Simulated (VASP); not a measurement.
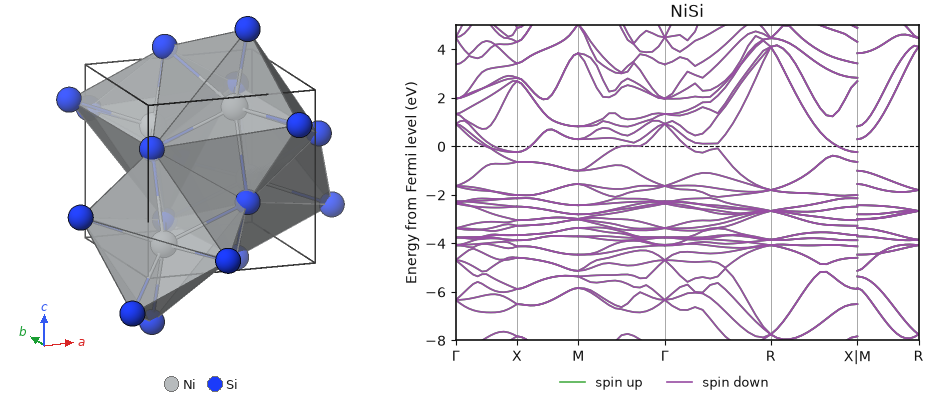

Band structure, beside the structure. Energies are counted from the Fermi level.

The VASP input:

POSCAR:
```
SiNi
1.0
    4.5036940000      0.0000000000      0.0000000000
    0.0000000000      4.5036940000      0.0000000000
    0.0000000000      0.0000000000      4.5036940000
Ni Si
4 4
Direct
    0.1495040000      0.1495040000      0.1495040000
    0.6495040000      0.3504960000      0.8504960000
    0.8504960000      0.6495040000      0.3504960000
    0.3504960000      0.8504960000      0.6495040000
    0.8468300000      0.8468300000      0.8468300000
    0.3468300000      0.6531700000      0.1531700000
    0.1531700000      0.3468300000      0.6531700000
    0.6531700000      0.1531700000      0.3468300000
```

INCAR.step1:
```
SYSTEM = SiNi
ALGO = Normal
EDIFF = 1E-6
ENCUT = 600
GGA = PE
ISIF = 2
ISMEAR = -1
ISPIN = 2
LASPH = .True.
LCHARG = .True.
LMAXMIX = 4
LORBIT = 11
LREAL = .False.
LWAVE = .False.
MAGMOM = 1 1 1 1 0 0 0 0
NBANDS = 58
NELM = 100
PREC = Accurate
SIGMA = 0.05
```

KPOINTS.step1:
```
k-points
0
Gamma
  5 5 5
  0 0 0
```

INCAR.step2:
```
SYSTEM = SiNi
ALGO = Normal
EDIFF = 1E-6
ENCUT = 600
GGA = PE
ICHARG = 11
ISIF = 2
ISMEAR = 0
ISPIN = 2
LASPH = .True.
LCHARG = .False.
LMAXMIX = 4
LORBIT = 11
LREAL = .False.
LWAVE = .False.
MAGMOM = 1 1 1 1 0 0 0 0
NBANDS = 58
NELM = 100
PREC = Accurate
SIGMA = 0.05
```

KPOINTS.step2:
```
path GXMGRX,MR
15
line-mode
reciprocal
 0.0000000000  0.0000000000  0.0000000000  G
 0.0000000000  0.5000000000  0.0000000000  X

 0.0000000000  0.5000000000  0.0000000000  X
 0.5000000000  0.5000000000  0.0000000000  M

 0.5000000000  0.5000000000  0.0000000000  M
 0.0000000000  0.0000000000  0.0000000000  G

 0.0000000000  0.0000000000  0.0000000000  G
 0.5000000000  0.5000000000  0.5000000000  R

 0.5000000000  0.5000000000  0.5000000000  R
 0.0000000000  0.5000000000  0.0000000000  X

 0.5000000000  0.5000000000  0.0000000000  M
 0.5000000000  0.5000000000  0.5000000000  R
```

System: NiSi, space group P2_13, 8 atoms in the cell.

Level of theory: PBE, VASP PAW PBE potentials, release 64 (Ni_sv_GW, Si_GW), collinear spin, ferromagnetic start that ends with little or no moment, no spin-orbit coupling, 5×5×5 k mesh, 600 eV cutoff, Fermi-Dirac smearing of 0.05 eV; code VASP 6.6.1.

Q: Does this material conduct, going by its bands?

A: A metal: bands cross the Fermi level along this path.

Q: Which levels at Γ lie nearest to the Fermi level?

A: At Γ the nearest levels lie 1.63 eV below and 0.93 eV above the Fermi level.

The k mesh is thin for a metal, so its Fermi level is uncertain by some hundredths of an eV. The cell is a database's computed one. Bands are joined in order of energy, so crossings between the computed points show as kinks or gaps.

Cost: the PBE band structure behind this (8 atoms in its input) took 15 min of wall time on one MPI rank of Intel Xeon 6975P-C (Granite Rapids). Launch command: `mpirun -np 1 vasp_std > vasp.out`. The host was shared with other jobs.
